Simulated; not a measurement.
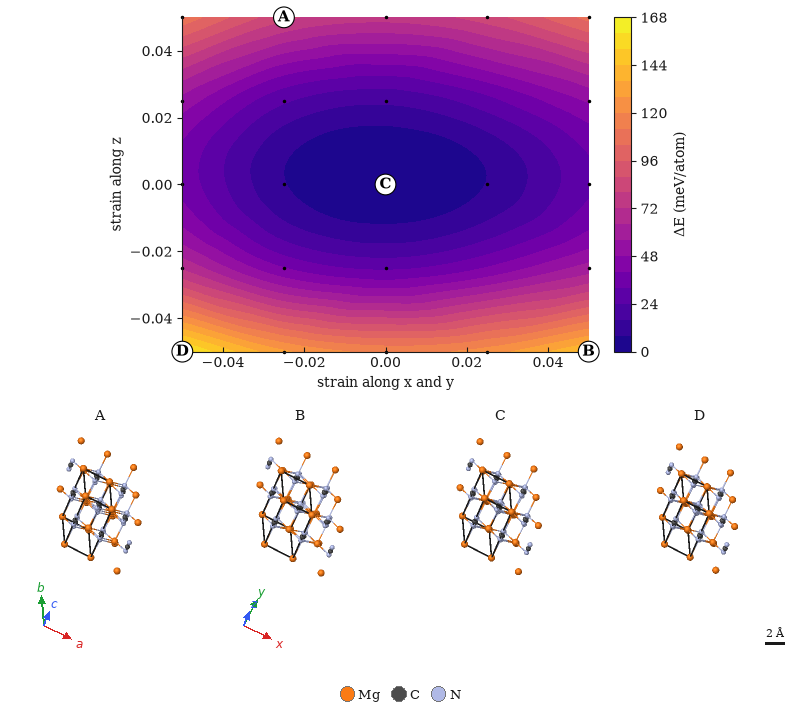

Crystalline MgCN2 (R-3m): the cell is strained equally along x and y and separately along z, with the atoms kept at their fractional coordinates. x, y and z are the Cartesian axes of the input. The map is interpolated between the computed points (dots). The lettered frames are marked on it. A ball-and-stick model of the conventional cell (3 times the calculation's cell), repeated 2 × 2 × 1 with one cell outlined, seen along the c axis, with a slight tilt. Lengths and directions refer to the drawn axes.

Computed with an electronic-structure code, DFT PBEsol, scalar-relativistic, plane waves, PAW. (plane-wave cutoff 420 eV; k-point mesh 9 × 9 × 9; occupations gaussian; smearing width 0.05 eV; no spin polarisation). Energies (free energies at the smearing named) are counted from the cell as listed in its source, which wasn't relaxed.

**Describe the energy landscape.**

In pairs of (strain along x and y; strain along z): the lowest computed point lies at (0.000, 0.000) (0.0 meV/atom), the highest at (−0.050, −0.050) (162.2 meV/atom).  Over the ranges scanned the energy rises more along the second axis, the strain along z. The pressure runs from −18.5 GPa at (0.050, 0.050) to 36.8 GPa at (−0.050, −0.050). The frames lie at A (−0.025, 0.050): 82.5 meV/atom, B (0.050, −0.050): 144.5 meV/atom, C (0.000, 0.000): 0.0 meV/atom, D (−0.050, −0.050): 162.2 meV/atom.

Time and hardware: 23 of the runs behind this (PBEsol single point; inputs of 4 atoms) needed 3.1 to 4.8 s of wall time each (median 3.6 s), on one thread (processor not recorded). The program was a development build.
